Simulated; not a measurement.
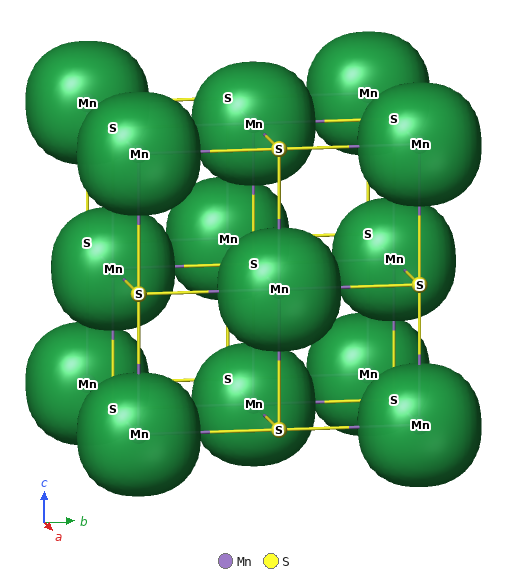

MnS. Isosurface of the magnetisation density (up minus down) at +0.05 e/Å³ (green), seen slightly off an axis. Sticks mark near contacts.

Space group Fm-3m; computed pressure about −17 GPa in this cell; spin-polarised.

Computed with Kohn-Sham DFT of a periodic cell, PBE, built-in PAW.

The density is the valence pseudo-density of a PAW calculation; it isn't the true density close to the nuclei.

### Describe the spin distribution.

The largest spin moments sit on Mn: +3.0 μB (×4) in one cell of 8 atoms, with smaller moments on other sites: S (up to −0.10 μB): parallel main moments, as they must be, since the calculation's own cell holds one magnetic site. The cell of the calculation (2 atoms) carries 3.0 μB of net spin moment.

Run time: the PBE single point behind this (2 atoms in its input) took 1.3 s of wall time on 2 threads of Arm Neoverse V2, with a peak memory of 0.28 GiB. The host was shared, so the time is rough. The program was a development build.
